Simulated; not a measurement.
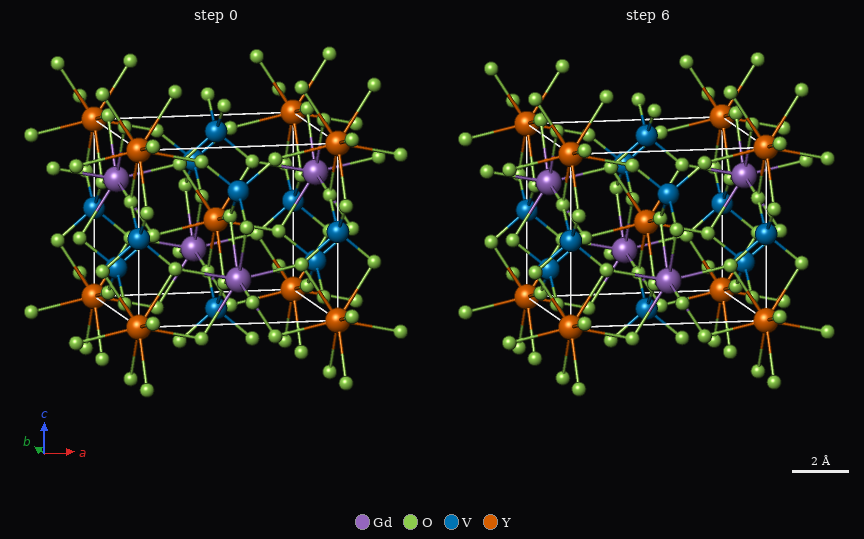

The structure of a crystal of GdYV2O8 (set up in I-4m2) (coarse preliminary run) before (left) and after (right) a relaxation, at one scale.

A ball-and-stick model of the conventional cell (2 times the calculation's cell), seen slightly off an axis. Lengths and directions refer to the drawn axes.

These are results of DFT PBEsol, scalar-relativistic, plane waves, PAW, not measurements.

The input:
```yaml
crystal:
  lattice:
    - [-3.6448081, 3.6448081, 3.20164565]
    - [3.6448081, -3.6448081, 3.20164565]
    - [3.6448081, 3.6448081, -3.20164565]
  atoms:
    - { symbol: Gd, position: [0.25, 0.75, 0.5], spin: 7.51 }
    - { symbol: O, position: [0.923357, 0.60799, 0.684633] }
    - { symbol: O, position: [0.49434, 0.676884, 0.817456] }
    - { symbol: O, position: [0.859428, 0.676884, 0.182544] }
    - { symbol: O, position: [0.923357, 0.238724, 0.315367] }
    - { symbol: O, position: [0.323116, 0.140572, 0.817456] }
    - { symbol: O, position: [0.761276, 0.076643, 0.684633] }
    - { symbol: O, position: [0.39201, 0.076643, 0.315367] }
    - { symbol: O, position: [0.323116, 0.50566, 0.182544] }
    - { symbol: V, position: [0.75, 0.25, 0.5] }
    - { symbol: V, position: [0.5, 0.5, 0.0] }
    - { symbol: "Y", position: [0.0, 0.0, 0.0] }
basis:
  ecutwfc: 420
kpoints:
  mp_grid: { grid: [4, 4, 4] }
hamiltonian:
  xc: pbesol
scf:
  occupations: { method: gaussian, width: 0.1 }
output:
  forces: true
  stress: true
  eigenvalues: true
  populations: true
  hubbard: { sites: [{ species: Gd, l: f }] }
magnetization:
  spin_polarized: true
relax:
  adjacent_minimum: "off"
  f_tol: 0.05
  max_steps: 80
  cell: { stress_tol: 0.5 }
```

Command:
```bash
dft run input.yaml --threads 8 --pin off --max-ram 14336MiB --backend cpu --events-out ev --progress --plain --runs-dir out
```

> Describe what moved and what it gained.

The energy falls by 28.2 meV per atom in 4 accepted moves (6 points after the start). The largest force component goes from 0.8 to 0.008 eV/Å. The pressure goes from −9.74 to 0.00 GPa. The SCF was repeated twice at an unchanged geometry on a basis and grid sized afresh for the cell, which shifted the energy by 2.2 meV per atom at most. The largest moves relative to the cell, 0.009 Å, are those of O3, O4, O6 and O9. O9 goes along +c. V and Y and Gd stay in place. The volume changes by −5.9 %, with a = b 7.290 → 7.150 Å (−1.9 %), c 6.403 → 6.264 Å (−2.2 %). Some distances before and after: V11–Y12 3.202 → 3.132 Å, Gd1–V10 3.202 → 3.132 Å, Gd1–O2 2.487 → 2.439 Å, O2–Y12 2.351 → 2.305 Å. The space group stays I-4m2 (No. 119).

Cost: the PBEsol cell relaxation behind this (12 atoms in its input) took 38 s (wall time) on 8 threads of Arm Neoverse V2, with a peak memory of 0.97 GiB. The host was shared, so the time is rough. The program was a development build.
